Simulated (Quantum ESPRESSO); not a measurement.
**Geometry relaxation of KBr**

The run: geometry relaxation of KBr (2 atoms in the cell). Method and program: Kohn-Sham DFT of a periodic cell, PBEsol, SSSP 1.3 efficiency PBE, no spin polarisation (Quantum ESPRESSO 7.5).

The structure derives from an entry of the Crystallography Open Database.

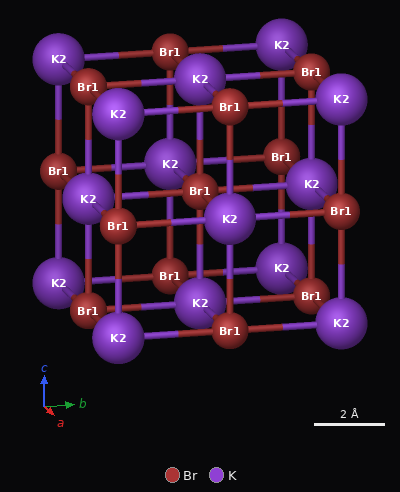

The input geometry (ball-and-stick view of the cell 4 times as large as that of the calculation, set on its symmetry axes, seen slightly off an axis; atoms are numbered from 1 in the order of the input). Near neighbours in the crystal (not all of them lie inside the picture): Br has 6 K at 3.30 Å; K has 6 Br at 3.30 Å.

### Input file
```
&CONTROL
  calculation = 'relax'
  prefix = 'pwscf'
  outdir = './tmp'
  pseudo_dir = './pseudo'
  tprnfor = .true.
  tstress = .true.
  disk_io = 'low'
  nstep = 40
  forc_conv_thr = 0.0004
  etot_conv_thr = 1d-05
/
&SYSTEM
  ibrav = 0
  nat = 2
  ntyp = 2
  ecutwfc = 60
  ecutrho = 480
  nbnd = 14
  input_dft = 'pbesol'
  occupations = 'smearing'
  smearing = 'fd'
  degauss = 0.00367493
/
&ELECTRONS
  conv_thr = 4d-10
  electron_maxstep = 120
  mixing_beta = 0.5
/
&IONS
  ion_dynamics = 'bfgs'
/
ATOMIC_SPECIES
Br    79.9040 br_pbe_v1.4.uspp.F.UPF
K     39.0983 K.pbe-spn-kjpaw_psl.1.0.0.UPF
CELL_PARAMETERS angstrom
   0.0000000000    3.3000000000    3.3000000000
   3.3000000000    0.0000000000    3.3000000000
   3.3000000000    3.3000000000    0.0000000000
ATOMIC_POSITIONS crystal
Br     0.5000000000    0.5000000000    0.5000000000
K      0.0000000000    0.0000000000    0.0000000000
K_POINTS automatic
7 7 7 0 0 0
```

Launch command:
```bash
OMP_NUM_THREADS=1 mpirun -n 2 pw.x -nk 2 -in pw.in > pw.out
```

### The program's output
```
This program is part of the open-source Quantum ESPRESSO suite
     for quantum simulation of materials; please cite
         "P. Giannozzi et al., J. Phys.:Condens. Matter 21 395502 (2009);
         "P. Giannozzi et al., J. Phys.:Condens. Matter 29 465901 (2017);
         "P. Giannozzi et al., J. Chem. Phys. 152 154105 (2020);
          URL
     in publications or presentations arising from this work. More details at

     file K.pbe-spn-kjpaw_psl.1.0.0.UPF: wavefunction(s)  3S renormalized

     IMPORTANT: XC functional enforced from input :
     Exchange-correlation= PBESOL
                           (   1   4  10   8   0   0   0)
     Any further DFT definition will be discarded
     Please, verify this is what you really want

     Message from routine setup:
     using ibrav=0 with symmetry is DISCOURAGED, use correct ibrav instead

     K-points division:     npool     =       2
     Subspace diagonalization in iterative solution of the eigenvalue problem:
     a serial algorithm will be used

     G-vector sticks info
     --------------------
     sticks:   dense  smooth     PW     G-vecs:    dense   smooth      PW
     Sum        2575    1285    379                86163    30467    4813

     Using Slab Decomposition

     bravais-lattice index     =            0
     lattice parameter (alat)  =       8.8192  a.u.
     unit-cell volume          =     485.0298 (a.u.)^3
     number of atoms/cell      =            2
     number of atomic types    =            2
     number of electrons       =        16.00
     number of Kohn-Sham states=           14
     kinetic-energy cutoff     =      60.0000  Ry
     charge density cutoff     =     480.0000  Ry
     scf convergence threshold =      4.0E-10
     mixing beta               =       0.5000
     number of iterations used =            8  plain     mixing
     energy convergence thresh.=      1.0E-05
     force convergence thresh. =      4.0E-04
     Exchange-correlation= PBESOL
                           (   1   4  10   8   0   0   0)
     nstep                     =           40

     celldm(1)=   8.819172  celldm(2)=   0.000000  celldm(3)=   0.000000
     celldm(4)=   0.000000  celldm(5)=   0.000000  celldm(6)=   0.000000

     crystal axes: (cart. coord. in units of alat)
               a(1) = (   0.000000   0.707107   0.707107 )
               a(2) = (   0.707107   0.000000   0.707107 )
               a(3) = (   0.707107   0.707107   0.000000 )

     reciprocal axes: (cart. coord. in units 2 pi/alat)
               b(1) = ( -0.707107  0.707107  0.707107 )
               b(2) = (  0.707107 -0.707107  0.707107 )
               b(3) = (  0.707107  0.707107 -0.707107 )

     PseudoPot. # 1 for Br read from file:
     br_pbe_v1.4.uspp.F.UPF
     Pseudo is Ultrasoft + core correction, Zval =  7.0
     Generated by new atomic code, or converted to UPF format
     Using radial grid of  879 points,  6 beta functions with:
                l(1) =   0
                l(2) =   0
                l(3) =   1
                l(4) =   1
                l(5) =   2
                l(6) =   2
     Q(r) pseudized with  8 coefficients,  rinner =    1.100   1.100   1.100
                                                       1.100   1.100

     PseudoPot. # 2 for K  read from file:
     K.pbe-spn-kjpaw_psl.1.0.0.UPF
     Pseudo is Projector augmented-wave + core cor, Zval =  9.0
     Generated using "atomic" code by A. Dal Corso  v.5.1
     Shape of augmentation charge: PSQ
     Using radial grid of 1165 points,  6 beta functions with:
                l(1) =   0
                l(2) =   0
                l(3) =   1
                l(4) =   1
                l(5) =   2
                l(6) =   2
     Q(r) pseudized with 0 coefficients

     atomic species   valence    mass     pseudopotential
     Br                7.00    79.90400     Br( 1.00)
     K                 9.00    39.09830     K ( 1.00)

     48 Sym. Ops., with inversion, found

   Cartesian axes

     site n.     atom                  positions (alat units)
         1        Br     tau(   1) = (   0.7071068   0.7071068   0.7071068  )
         2        K      tau(   2) = (   0.0000000   0.0000000   0.0000000  )

     number of k points=    20  Fermi-Dirac smearing, width (Ry)=  0.0037
                       cart. coord. in units 2pi/alat
        k(    1) = (   0.0000000   0.0000000   0.0000000), wk =   0.0058309
        k(    2) = (   0.1010153   0.1010153  -0.1010153), wk =   0.0466472
        k(    3) = (   0.2020305   0.2020305  -0.2020305), wk =   0.0466472
        k(    4) = (   0.3030458   0.3030458  -0.3030458), wk =   0.0466472
        k(    5) = (   0.2020305  -0.0000000   0.0000000), wk =   0.0349854
        k(    6) = (   0.3030458   0.1010153  -0.1010153), wk =   0.1399417
        k(    7) = (   0.4040610   0.2020305  -0.2020305), wk =   0.1399417
        k(    8) = (  -0.2020305  -0.4040610   0.4040610), wk =   0.1399417
        k(    9) = (  -0.1010153  -0.3030458   0.3030458), wk =   0.1399417
        k(   10) = (  -0.0000000  -0.2020305   0.2020305), wk =   0.0699708
        k(   11) = (   0.4040610  -0.0000000   0.0000000), wk =   0.0349854
        k(   12) = (   0.5050763   0.1010153  -0.1010153), wk =   0.1399417
        k(   13) = (  -0.1010153  -0.5050763   0.5050763), wk =   0.1399417
        k(   14) = (   0.0000000  -0.4040610   0.4040610), wk =   0.0699708
        k(   15) = (   0.6060915  -0.0000000   0.0000000), wk =   0.0349854
        k(   16) = (  -0.0000000  -0.6060915   0.6060915), wk =   0.0699708
        k(   17) = (   0.4040610   0.2020305   0.0000000), wk =   0.1399417
        k(   18) = (  -0.2020305  -0.4040610   0.6060915), wk =   0.2798834
        k(   19) = (  -0.1010153  -0.5050763   0.7071068), wk =   0.1399417
        k(   20) = (   0.0000000  -0.4040610   0.6060915), wk =   0.1399417

     Dense  grid:    86163 G-vectors     FFT dimensions: (  64,  64,  64)

     Smooth grid:    30467 G-vectors     FFT dimensions: (  45,  45,  45)

     Initial potential from superposition of free atoms

     starting charge      15.9811, renormalised to      16.0000
     Starting wfcs are   12 randomized atomic wfcs +    2 random wfcs
     Checking if some PAW data can be deallocated...

     Self-consistent Calculation

     iteration #  1     ecut=    60.00 Ry     beta= 0.50
     Davidson diagonalization with overlap
     ethr =  1.00E-02,  avg # of iterations =  6.8

     Threshold (ethr) on eigenvalues was too large:
     Diagonalizing with lowered threshold

     Davidson diagonalization with overlap
     ethr =  2.64E-04,  avg # of iterations =  5.0

     total energy              =    -158.20356489 Ry
     estimated scf accuracy    <       0.04118127 Ry

     iteration #  2     ecut=    60.00 Ry     beta= 0.50
     Davidson diagonalization with overlap
     ethr =  2.57E-04,  avg # of iterations =  2.1

     total energy              =    -158.21203186 Ry
     estimated scf accuracy    <       0.00210325 Ry

     iteration #  3     ecut=    60.00 Ry     beta= 0.50
     Davidson diagonalization with overlap
     ethr =  1.31E-05,  avg # of iterations =  5.4

     total energy              =    -158.21244146 Ry
     estimated scf accuracy    <       0.00051177 Ry

     iteration #  4     ecut=    60.00 Ry     beta= 0.50
     Davidson diagonalization with overlap
     ethr =  3.20E-06,  avg # of iterations =  3.7

     total energy              =    -158.21249870 Ry
     estimated scf accuracy    <       0.00001180 Ry

     iteration #  5     ecut=    60.00 Ry     beta= 0.50
     Davidson diagonalization with overlap
     ethr =  7.38E-08,  avg # of iterations =  2.4

     total energy              =    -158.21250286 Ry
     estimated scf accuracy    <       0.00000075 Ry

     iteration #  6     ecut=    60.00 Ry     beta= 0.50
     Davidson diagonalization with overlap
     ethr =  4.71E-09,  avg # of iterations =  2.1

     total energy              =    -158.21250327 Ry
     estimated scf accuracy    <       0.00000005 Ry

     iteration #  7     ecut=    60.00 Ry     beta= 0.50
     Davidson diagonalization with overlap
     ethr =  3.19E-10,  avg # of iterations =  2.8

     total energy              =    -158.21250330 Ry
     estimated scf accuracy    <          6.2E-09 Ry

     iteration #  8     ecut=    60.00 Ry     beta= 0.50
     Davidson diagonalization with overlap
     ethr =  3.89E-11,  avg # of iterations =  2.0

     End of self-consistent calculation

          k = 0.0000 0.0000 0.0000 (  3839 PWs)   bands (ev):

   -26.5888 -11.2983 -10.1336 -10.1336 -10.1336   1.0196   1.0196   1.0196
     5.2981   8.5498   8.5498   8.5498   9.3836   9.3836

          k = 0.1010 0.1010-0.1010 (  3780 PWs)   bands (ev):

   -26.5877 -11.3324 -10.1347 -10.1347 -10.0865   0.7276   0.9508   0.9508
     5.8055   8.4145   8.7916   8.7916   9.6479   9.6479

          k = 0.2020 0.2020-0.2020 (  3798 PWs)   bands (ev):

   -26.5853 -11.4012 -10.1372 -10.1372  -9.9879   0.2030   0.8044   0.8044
     6.8029   8.4744   9.4536   9.4536  10.3564  10.3564

          k = 0.3030 0.3030-0.3030 (  3807 PWs)   bands (ev):

   -26.5833 -11.4504 -10.1391 -10.1391  -9.9143  -0.1416   0.6941   0.6941
     7.3887   9.0229  10.3835  10.3835  11.0351  11.0351

          k = 0.2020-0.0000 0.0000 (  3795 PWs)   bands (ev):

   -26.5874 -11.3320 -10.1406 -10.1406 -10.0766   0.6432   0.9517   0.9517
     5.9253   8.0388   9.0588   9.0588   9.5337   9.8999

          k = 0.3030 0.1010-0.1010 (  3790 PWs)   bands (ev):

   -26.5854 -11.3656 -10.1461 -10.1435 -10.0263   0.3035   0.8153   0.8493
     6.7267   7.8629   9.6108   9.6877   9.9633  10.4602

          k = 0.4041 0.2020-0.2020 (  3795 PWs)   bands (ev):

   -26.5832 -11.4043 -10.1487 -10.1470  -9.9693   0.0087   0.6534   0.7270
     7.4547   8.4300  10.1835  10.4981  10.6192  10.7189

          k =-0.2020-0.4041 0.4041 (  3809 PWs)   bands (ev):

   -26.5826 -11.4205 -10.1564 -10.1428  -9.9429  -0.0829   0.6093   0.6733
     7.6747   8.9513  10.1755  10.5377  10.6381  11.4847

          k =-0.1010-0.3030 0.3030 (  3805 PWs)   bands (ev):

   -26.5839 -11.4045 -10.1578 -10.1365  -9.9676   0.0768   0.7080   0.7241
     7.3444   8.4136   9.6596  10.0243  10.4134  11.1212

          k =-0.0000-0.2020 0.2020 (  3805 PWs)   bands (ev):

   -26.5862 -11.3662 -10.1483 -10.1329 -10.0306   0.4183   0.8465   0.8700
     6.4556   8.2023   9.0101   9.4549   9.8835  10.2324

          k = 0.4041-0.0000 0.0000 (  3799 PWs)   bands (ev):

   -26.5842 -11.3235 -10.1564 -10.1564 -10.0706   0.2267   0.8231   0.8231
     7.0748   7.2724   9.9131  10.3817  10.3817  10.6047

          k = 0.5051 0.1010-0.1010 (  3820 PWs)   bands (ev):

   -26.5825 -11.3070 -10.1709 -10.1604 -10.0829   0.1580   0.6677   0.7474
     7.2355   7.8873  10.1786  10.3054  10.8914  11.1394

          k =-0.1010-0.5051 0.5051 (  3805 PWs)   bands (ev):

   -26.5817 -11.3294 -10.1931 -10.1551 -10.0358   0.1710   0.4515   0.6801
     7.6699   8.8773   9.5479  10.2639  10.9207  11.1702

          k = 0.0000-0.4041 0.4041 (  3805 PWs)   bands (ev):

   -26.5823 -11.3730 -10.1865 -10.1445  -9.9847   0.0950   0.5118   0.6697
     8.0105   8.5789   9.5526  10.2610  10.4810  12.0135

          k = 0.6061-0.0000 0.0000 (  3828 PWs)   bands (ev):

   -26.5816 -11.2245 -10.1968 -10.1692 -10.1692   0.1767   0.7397   0.7397
     6.8254   7.9907  10.2239  10.2757  11.0428  11.6139

          k =-0.0000-0.6061 0.6061 (  3821 PWs)   bands (ev):

   -26.5813 -11.2356 -10.2226 -10.1669 -10.1313   0.2280   0.5827   0.7096
     7.0373   8.4536   9.9127  10.4359  10.5394  12.0769

          k = 0.4041 0.2020 0.0000 (  3813 PWs)   bands (ev):

   -26.5836 -11.3633 -10.1656 -10.1461 -10.0145   0.1496   0.7149   0.7245
     7.4929   7.7440   9.9893  10.1776  10.5703  10.7597

          k =-0.2020-0.4041 0.6061 (  3817 PWs)   bands (ev):

   -26.5821 -11.3604 -10.1759 -10.1579 -10.0022   0.0940   0.5440   0.6499
     7.9106   8.4731   9.6351  10.4102  10.9510  11.2920

          k =-0.1010-0.5051 0.7071 (  3811 PWs)   bands (ev):

   -26.5815 -11.2768 -10.1980 -10.1797 -10.0834   0.2230   0.6015   0.6131
     7.3674   8.5009   9.5209  10.5188  10.7414  12.0284

          k = 0.0000-0.4041 0.6061 (  3800 PWs)   bands (ev):

   -26.5814 -11.3016 -10.2034 -10.1788 -10.0430   0.3291   0.3792   0.5918
     7.9576   8.6907   9.2653   9.9765  11.4158  11.4392

     the Fermi energy is     2.6605 ev

!    total energy              =    -158.21250330 Ry
     estimated scf accuracy    <          2.6E-10 Ry
     smearing contrib. (-TS)   =      -0.00000000 Ry
     internal energy E=F+TS    =    -158.21250330 Ry

     The total energy is F=E-TS. E is the sum of the following terms:
     one-electron contribution =     -27.72855930 Ry
     hartree contribution      =      19.28736373 Ry
     xc contribution           =     -37.01115594 Ry
     ewald contribution        =     -58.79787517 Ry
     one-center paw contrib.   =     -53.96227662 Ry

     convergence has been achieved in   8 iterations

     Forces acting on atoms (cartesian axes, Ry/au):

     atom    1 type  1   force =    -0.00000000    0.00000000   -0.00000000
     atom    2 type  2   force =     0.00000000   -0.00000000    0.00000000

     Total force =     0.000000     Total SCF correction =     0.000000

     Computing stress (Cartesian axis) and pressure

          total   stress  (Ry/bohr**3)                   (kbar)     P=       -3.52
  -0.00002393   0.00000000   0.00000000           -3.52        0.00        0.00
   0.00000000  -0.00002393  -0.00000000            0.00       -3.52       -0.00
  -0.00000000  -0.00000000  -0.00002393           -0.00       -0.00       -3.52

     BFGS Geometry Optimization
     Energy error            =      5.8E-63 Ry
     Gradient error          =      4.6E-32 Ry/Bohr

     bfgs converged in   1 scf cycles and   0 bfgs steps
     (criteria: energy <  1.0E-05 Ry, force <  4.0E-04 Ry/Bohr)

     End of BFGS Geometry Optimization

     Final energy             =    -158.2125032993 Ry
Begin final coordinates

ATOMIC_POSITIONS (crystal)
Br               0.5000000000        0.5000000000        0.5000000000
K                0.0000000000        0.0000000000        0.0000000000
End final coordinates

=------------------------------------------------------------------------------=
   JOB DONE.
=------------------------------------------------------------------------------=
```

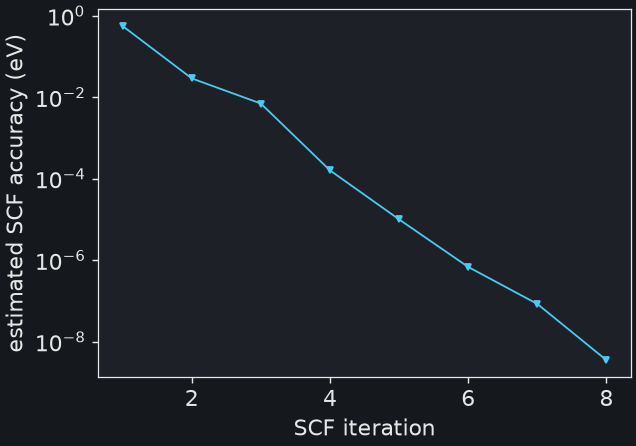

Convergence of the self-consistent field: estimated SCF accuracy against the iteration. The field takes 8 iterations in all.

### Results in brief

```json
{"quantity": "outcome", "value": "converged"}
{"quantity": "space group (tolerance 0.01 Å)", "value": "Fm-3m (225)"}
{"quantity": "electrons treated", "value": "16"}
{"quantity": "free energy", "value": "−2152.5908 eV"}
{"quantity": "Fermi energy", "value": "2.660 eV"}
{"quantity": "gap on the k-point mesh", "value": "4.28 eV"}
{"quantity": "pressure", "value": "−0.35 GPa"}
{"quantity": "final volume", "value": "71.87 Å³"}
{"quantity": "largest force (length of the vector)", "value": "under 0.001 eV/Å"}
{"quantity": "hardware", "value": "2 threads of Arm Neoverse N1, 98 GiB of memory available, shared host"}
{"quantity": "wall time", "value": "39 s (CPU time 78 s)"}
{"quantity": "peak memory", "value": "0.44 GiB"}
```

Also noted for this run: potentials made for another functional. Points of doubt noted for this run: potentials made for another functional.
